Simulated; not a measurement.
Li2HfN2: space group P-3m1 (No. 164), a = 3.198 Å, b = 3.198 Å, c = 5.333 Å, α = 90.00°, β = 90.00°, γ = 120.00°. Origin: the end point of a relaxation with DFT LDA, scalar-relativistic, plane waves, PAW. Forms under 0.4 % of the area are left out.

**Estimate the growth shape by the BFDH rule (face distance proportional to 1/d, absences counted).**

The forms computed, by share of the surface:

```json
{"form": "{100}", "faces": "6", "d (Å)": "2.770", "share of area (%)": "50.9"}
{"form": "{001}", "faces": "2", "d (Å)": "5.333", "share of area (%)": "49.1"}
```

Widths along a, b and c stand as 1.00 : 1.00 : 0.45.

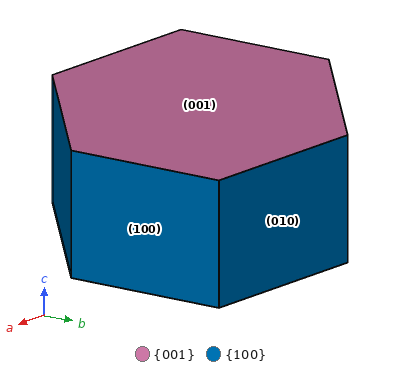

The computed shape, faces indexed. The rule is geometric and ignores bonding and growth conditions.

Timing: the LDA cell relaxation behind this (5 atoms in its input) took 4.7 min of wall time on one thread of Arm Neoverse V1, with a peak memory of 0.62 GiB. The host was shared, and the program was a development build.
